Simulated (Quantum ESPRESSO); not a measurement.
# BaTi$_{2}$Bi$_{2}$O: band-structure run (part 2 of 2)

BaTi$_{2}$Bi$_{2}$O (P4/mmm, 6 atoms in the cell); Kohn-Sham DFT of a periodic cell, PBEsol, PseudoDojo 0.4.1 SR PBEsol standard, no spin polarisation (Quantum ESPRESSO 7.5); cutoff 1142.88 eV, 7×7×3 k-mesh, fermi-dirac of 0.05 eV. The structure derives from a Materials Project entry.

Geometry of the input (Å; fractional positions):
```
4.1153  0.0000  0.0000
0.0000  4.1153  0.0000
0.0000  0.0000  8.7073
Bi 0.0000  0.0000  0.7524
Bi 0.0000  0.0000  0.2476
Ba 0.5000  0.5000  0.5000
Ti 0.5000  0.0000  0.0000
Ti 0.0000  0.5000  0.0000
O  0.5000  0.5000  0.0000
```

Log, continued:
```
   -46.0083 -45.9204 -22.5436 -22.5436 -22.5234 -22.4396 -22.0427 -22.0427
   -17.4563 -11.1147 -11.1124 -11.1124 -11.1096 -11.1091 -11.1091 -11.0974
   -11.0852 -11.0845 -11.0774  -8.6314  -2.8091  -2.4297  -2.4297  -0.1610
     0.6201   6.1671   6.1671   6.5429   6.5934   9.4955   9.4955   9.8138
    10.0248  10.8249  11.2480  11.5652  11.5652  12.0816  12.3791  12.3791
    12.6885  13.0466  13.0466  13.3152  13.7567  14.3777

          k = 0.0000 0.0000 0.1621 ( 12948 PWs)   bands (ev):

   -46.0083 -45.9204 -22.5436 -22.5436 -22.5234 -22.4396 -22.0427 -22.0427
   -17.4563 -11.1146 -11.1146 -11.1145 -11.1098 -11.1068 -11.1068 -11.0931
   -11.0850 -11.0847 -11.0818  -8.6315  -2.8150  -2.4297  -2.4297   0.0120
     0.4086   6.1657   6.1657   6.4752   7.1537   8.9774   9.5743   9.5743
     9.8138  10.8820  11.2115  11.2115  11.3409  11.9219  12.4114  12.4114
    13.1359  13.3069  13.6066  13.6066  14.1211  14.3777

          k = 0.0000 0.1470 0.0000 ( 12933 PWs)   bands (ev):

   -46.0039 -45.9247 -22.5422 -22.5331 -22.5190 -22.4436 -22.0568 -22.0536
   -17.4488 -11.1130 -11.1122 -11.1122 -11.1099 -11.1089 -11.1057 -11.0951
   -11.0867 -11.0861 -11.0758  -8.5500  -2.7692  -2.5760  -2.4185  -0.0227
     0.6255   5.7577   6.0926   6.4184   6.8056   9.4281   9.6121   9.8476
     9.9484  10.2990  10.5861  11.5905  11.8931  12.2052  12.2778  12.3815
    12.8778  13.1160  13.1429  13.3196  14.1563  14.4381

          k = 0.0000 0.1470 0.1621 ( 12963 PWs)   bands (ev):

   -46.0039 -45.9247 -22.5422 -22.5331 -22.5190 -22.4436 -22.0568 -22.0536
   -17.4488 -11.1146 -11.1143 -11.1113 -11.1089 -11.1067 -11.1059 -11.0908
   -11.0866 -11.0862 -11.0801  -8.5501  -2.7738  -2.5749  -2.4185   0.1258
     0.4475   5.7793   6.0916   6.3733   7.2754   8.7647   9.6668   9.8140
     9.9072   9.9432  11.0906  11.3790  11.6345  12.2775  12.3398  12.4289
    12.9322  13.2721  13.4608  13.4639  14.1385  14.4155

          k = 0.0000 0.2939 0.0000 ( 12959 PWs)   bands (ev):

   -45.9915 -45.9367 -22.5384 -22.5076 -22.5070 -22.4547 -22.0890 -22.0802
   -17.4319 -11.1169 -11.1134 -11.1118 -11.1084 -11.1038 -11.0995 -11.0902
   -11.0895 -11.0875 -11.0702  -8.3613  -2.8689  -2.6761  -2.3931   0.2811
     0.6361   5.0276   5.9405   6.0565   7.3613   8.3337   9.2877   9.9260
     9.9774  10.2073  10.6694  11.7107  11.9751  12.0254  12.4251  12.6051
    13.1146  13.3961  13.4140  13.4703  13.5526  14.8916

          k = 0.0000 0.2939 0.1621 ( 12942 PWs)   bands (ev):

   -45.9915 -45.9367 -22.5384 -22.5076 -22.5070 -22.4547 -22.0890 -22.0802
   -17.4319 -11.1167 -11.1137 -11.1136 -11.1066 -11.1029 -11.1001 -11.0901
   -11.0896 -11.0838 -11.0742  -8.3614  -2.8671  -2.6779  -2.3931   0.3256
     0.5812   5.0443   5.9402   6.0395   7.6288   8.3547   8.8738   9.7222
     9.9072  10.2250  11.1258  11.7614  11.8087  11.9623  12.4721  12.6809
    13.0954  13.1605  13.1801  13.6285  13.8276  14.5377

          k = 0.0000 0.4409 0.0000 ( 12950 PWs)   bands (ev):

   -45.9737 -45.9542 -22.5346 -22.4898 -22.4845 -22.4712 -22.1154 -22.1041
   -17.4183 -11.1207 -11.1135 -11.1115 -11.1081 -11.1009 -11.0967 -11.0930
   -11.0923 -11.0792 -11.0639  -8.2033  -3.0788  -2.5974  -2.3726   0.5305
     0.6428   4.5311   5.7881   5.8308   7.3667   7.9134   9.2361   9.4752
    10.2845  10.3475  11.1868  11.6159  11.6183  12.0064  12.1840  12.9155
    12.9312  13.1201  13.3807  14.0142  14.0244  14.8181

          k = 0.0000 0.4409 0.1621 ( 12955 PWs)   bands (ev):

   -45.9737 -45.9542 -22.5346 -22.4898 -22.4845 -22.4712 -22.1154 -22.1041
   -17.4183 -11.1216 -11.1132 -11.1126 -11.1064 -11.0996 -11.0975 -11.0930
   -11.0922 -11.0760 -11.0676  -8.2034  -3.0771  -2.5971  -2.3726   0.4155
     0.7611   4.5339   5.7257   5.8307   7.6950   8.0394   8.6909   9.2614
    10.1474  10.4635  11.4260  11.6097  11.8691  12.1804  12.3400  12.8980
    12.9662  13.1889  13.2570  13.3950  13.6346  14.7603

          k = 0.1470 0.1470 0.0000 ( 12938 PWs)   bands (ev):

   -45.9998 -45.9285 -22.5857 -22.5151 -22.4808 -22.4471 -22.1059 -22.0255
   -17.4414 -11.1127 -11.1126 -11.1122 -11.1109 -11.1056 -11.1016 -11.0934
   -11.0882 -11.0877 -11.0745  -8.4692  -2.7331  -2.5902  -2.5233   0.0967
     0.6404   5.6974   5.7020   6.2885   7.0176   9.3665   9.4695   9.6207
    10.0374  10.2331  10.7076  10.8392  12.1754  12.2029  12.2731  12.6333
    12.6746  12.9886  13.5442  13.6066  14.1841  14.2156

          k = 0.1470 0.1470 0.1621 ( 12935 PWs)   bands (ev):

   -45.9998 -45.9285 -22.5857 -22.5151 -22.4808 -22.4471 -22.1059 -22.0255
   -17.4414 -11.1152 -11.1135 -11.1100 -11.1100 -11.1051 -11.1018 -11.0891
   -11.0880 -11.0878 -11.0788  -8.4693  -2.7367  -2.5888  -2.5233   0.2195
     0.4950   5.6957   5.7250   6.2613   7.4259   8.7380   9.4674   9.7626
     9.9283  10.0591  10.4418  11.5821  11.7567  12.1829  12.4831  12.5486
    12.7916  13.0422  13.5091  13.6088  14.1652  14.2024

          k = 0.1470 0.2939 0.0000 ( 12920 PWs)   bands (ev):

   -45.9887 -45.9393 -22.6190 -22.5042 -22.4571 -22.4259 -22.1608 -22.0194
   -17.4246 -11.1172 -11.1130 -11.1120 -11.1113 -11.0982 -11.0946 -11.0915
   -11.0914 -11.0867 -11.0699  -8.2816  -2.8425  -2.6493  -2.5102   0.3638
     0.6746   4.9640   5.5625   5.9954   7.4904   8.4214   9.1653   9.3466
     9.8499  10.5196  10.6301  11.4170  12.0573  12.3419  12.3945  12.4409
    12.7863  13.2285  13.4133  13.4594  14.0304  14.3968

          k = 0.1470 0.2939 0.1621 ( 12933 PWs)   bands (ev):

   -45.9887 -45.9393 -22.6190 -22.5042 -22.4571 -22.4259 -22.1608 -22.0194
   -17.4246 -11.1167 -11.1146 -11.1129 -11.1095 -11.0973 -11.0951 -11.0915
   -11.0914 -11.0830 -11.0739  -8.2817  -2.8410  -2.6506  -2.5101   0.3989
     0.6303   4.9748   5.5629   5.9725   7.7757   8.4696   8.8380   9.3762
     9.8210  10.0334  10.8461  11.6883  12.0094  12.1524  12.3527  12.6851
    12.7105  13.0295  13.3022  13.9571  14.0895  14.4353

          k = 0.1470 0.4409 0.0000 ( 12938 PWs)   bands (ev):

   -45.9726 -45.9550 -22.6357 -22.4887 -22.4719 -22.3896 -22.1969 -22.0247
   -17.4111 -11.1214 -11.1131 -11.1116 -11.1113 -11.0954 -11.0943 -11.0941
   -11.0913 -11.0782 -11.0640  -8.1245  -3.0426  -2.5791  -2.4807   0.5859
     0.7029   4.4568   5.4456   5.7605   7.5444   7.9256   9.0516   9.1784
     9.9032  10.3941  11.0736  11.7550  11.8519  11.9494  12.4531  12.8035
    12.8705  12.9733  13.4508  13.4743  13.6973  14.6935

          k = 0.1470 0.4409 0.1621 ( 12953 PWs)   bands (ev):

   -45.9726 -45.9550 -22.6357 -22.4887 -22.4719 -22.3896 -22.1969 -22.0247
   -17.4111 -11.1216 -11.1138 -11.1128 -11.1093 -11.0943 -11.0941 -11.0940
   -11.0920 -11.0753 -11.0676  -8.1246  -3.0413  -2.5788  -2.4807   0.5058
     0.7815   4.4625   5.4461   5.7142   7.7897   8.1449   8.6796   9.0438
     9.8966  10.0412  11.2652  11.8057  11.8864  12.1906  12.3562  12.6237
    12.8947  13.0361  13.3796  13.6391  14.2640  14.6566

          k = 0.2939 0.2939 0.0000 ( 12932 PWs)   bands (ev):

   -45.9808 -45.9467 -22.6951 -22.4964 -22.4639 -22.3469 -22.2282 -21.9772
   -17.4081 -11.1187 -11.1169 -11.1124 -11.1121 -11.0955 -11.0944 -11.0857
   -11.0849 -11.0847 -11.0682  -8.0964  -2.8125  -2.7251  -2.5880   0.5546
     0.7670   4.7843   4.8503   5.8406   7.7269   8.5452   8.8611   8.8974
     8.9708  10.3848  10.7656  11.9212  11.9230  12.1895  12.3903  12.7201
    12.9037  13.1189  13.3212  13.4515  14.3124  14.8159

          k = 0.2939 0.2939 0.1621 ( 12948 PWs)   bands (ev):

   -45.9808 -45.9467 -22.6951 -22.4964 -22.4639 -22.3469 -22.2282 -21.9772
   -17.4081 -11.1171 -11.1164 -11.1138 -11.1130 -11.0954 -11.0944 -11.0855
   -11.0848 -11.0808 -11.0722  -8.0965  -2.8114  -2.7250  -2.5882   0.5728
     0.7411   4.7818   4.8590   5.8124   8.0689   8.6209   8.6647   8.7952
     9.1977   9.5887  10.9461  11.9103  12.1477  12.2560  12.3971  12.7167
    12.7911  12.8939  13.5337  14.1305  14.2044  14.4738

          k = 0.2939 0.4409 0.0000 ( 12935 PWs)   bands (ev):

   -45.9696 -45.9574 -22.7382 -22.4856 -22.4739 -22.3007 -22.2677 -21.9585
   -17.3948 -11.1229 -11.1183 -11.1123 -11.1117 -11.0989 -11.0966 -11.0839
   -11.0795 -11.0753 -11.0642  -7.9410  -2.9590  -2.7112  -2.5376   0.7166
     0.8478   4.2881   4.6911   5.6973   7.8333   8.0190   8.6642   8.7616
     9.0057   9.9717  11.0045  11.4741  12.3250  12.5141  12.5561  12.8164
    13.0077  13.1116  13.3634  13.5858  14.2039  14.6895

          k = 0.2939 0.4409 0.1621 ( 12935 PWs)   bands (ev):

   -45.9696 -45.9574 -22.7382 -22.4856 -22.4739 -22.3007 -22.2677 -21.9585
   -17.3948 -11.1215 -11.1168 -11.1138 -11.1133 -11.0986 -11.0968 -11.0817
   -11.0798 -11.0736 -11.0677  -7.9410  -2.9583  -2.7110  -2.5371   0.7245
     0.8322   4.2951   4.6907   5.6735   7.9190   8.2393   8.6720   8.7163
     9.0169   9.4725  11.1827  11.4735  12.3073  12.5123  12.6177  12.7155
    12.8304  13.0612  13.5209  14.0222  14.2824  14.7387

          k = 0.4409 0.4409 0.0000 ( 12904 PWs)   bands (ev):

   -45.9655 -45.9611 -22.7972 -22.4814 -22.4772 -22.3074 -22.2526 -21.9226
   -17.3816 -11.1242 -11.1238 -11.1117 -11.1116 -11.1025 -11.0987 -11.0783
   -11.0711 -11.0694 -11.0633  -7.7867  -2.8952  -2.8792  -2.5038   0.8290
     0.9755   4.1424   4.1576   5.6442   7.9216   8.2691   8.3353   8.3940
     8.4423   9.4940  11.0725  11.2465  12.6979  12.7551  12.7953  12.8197
    13.2921  13.2991  13.4167  14.0303  14.6771  14.7126

          k = 0.4409 0.4409 0.1621 ( 12924 PWs)   bands (ev):

   -45.9655 -45.9611 -22.7972 -22.4814 -22.4772 -22.3074 -22.2526 -21.9226
   -17.3816 -11.1217 -11.1216 -11.1141 -11.1140 -11.1022 -11.0990 -11.0745
   -11.0712 -11.0693 -11.0671  -7.7868  -2.8948  -2.8790  -2.5032   0.8415
     0.9587   4.1393   4.1593   5.6303   7.9313   7.9354   8.1733   8.8186
     8.8866   9.3569  11.1198  11.1951  12.5968  12.6381  12.6960  12.8040
    12.8195  12.8725  13.4720  14.4189  14.5487  14.9203

     the Fermi energy is    11.2853 ev

!    total energy              =    -654.47661318 Ry
     estimated scf accuracy    <          5.3E-10 Ry
     smearing contrib. (-TS)   =      -0.00209478 Ry
     internal energy E=F+TS    =    -654.47451840 Ry

     The total energy is F=E-TS. E is the sum of the following terms:
     one-electron contribution =    -334.94095002 Ry
     hartree contribution      =     200.56995339 Ry
     xc contribution           =    -142.08982627 Ry
     ewald contribution        =    -378.01369549 Ry

     convergence has been achieved in  13 iterations

     Forces acting on atoms (cartesian axes, Ry/au):

     atom    1 type  1   force =     0.00000000    0.00000000    0.00783437
     atom    2 type  1   force =     0.00000000    0.00000000   -0.00783437
     atom    3 type  2   force =     0.00000000    0.00000000    0.00000000
     atom    4 type  3   force =     0.00000000    0.00000000    0.00000000
     atom    5 type  3   force =     0.00000000    0.00000000    0.00000000
     atom    6 type  4   force =     0.00000000    0.00000000    0.00000000

     Total force =     0.011079     Total SCF correction =     0.000004

     Computing stress (Cartesian axis) and pressure

          total   stress  (Ry/bohr**3)                   (kbar)     P=      -37.44
  -0.00026659   0.00000000   0.00000000          -39.22        0.00        0.00
   0.00000000  -0.00026659   0.00000000            0.00      -39.22        0.00
   0.00000000   0.00000000  -0.00023028            0.00        0.00      -33.87

=------------------------------------------------------------------------------=
   JOB DONE.
=------------------------------------------------------------------------------=
```

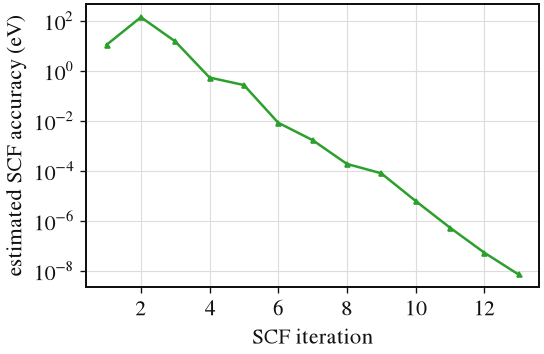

Fig. 1: Convergence of the self-consistent field: estimated SCF accuracy against the iteration. The field takes 13 iterations in all.

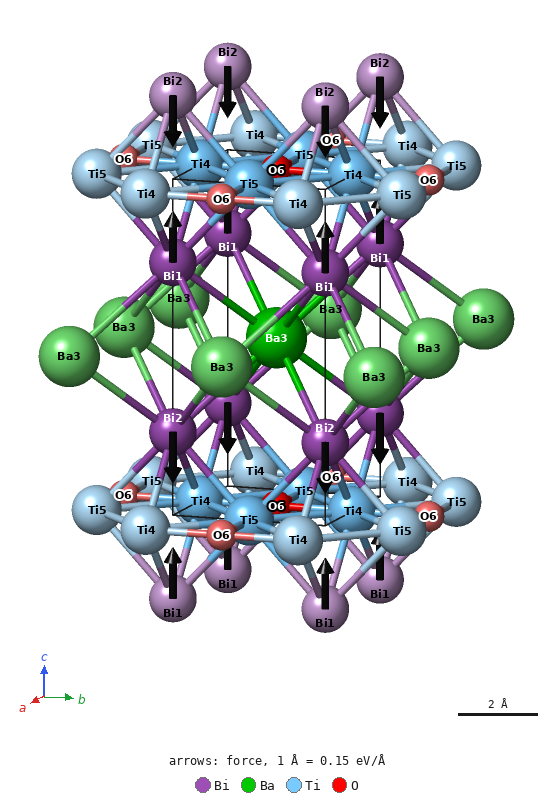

Fig. 2: Forces on the atoms as black arrows (ball-and-stick view of the cell of the calculation, seen slightly off an axis; neighbours outside the cell are drawn fainter; atoms are numbered from 1 in the order of the input). The largest act on Bi1, Bi2 (0.20 eV/Å). The geometry is not a stationary point of this energy.

Summary:

- outcome: converged
- space group (tolerance 0.01 Å): P4/mmm (123)
- electrons treated: 70
- free energy: −8904.6080 eV
- Fermi energy: 11.285 eV
- gap on the k-point mesh: none (metallic)
- pressure: −3.74 GPa
- largest force (length of the vector): 0.201 eV/Å
- hardware: 2 threads of Intel Xeon (Granite Rapids), 64 GiB of memory available, shared host
- wall time: 6.4 min (CPU time 13 min)
- peak memory: 0.78 GiB

Spin–orbit coupling is left out, which matters for Bi.
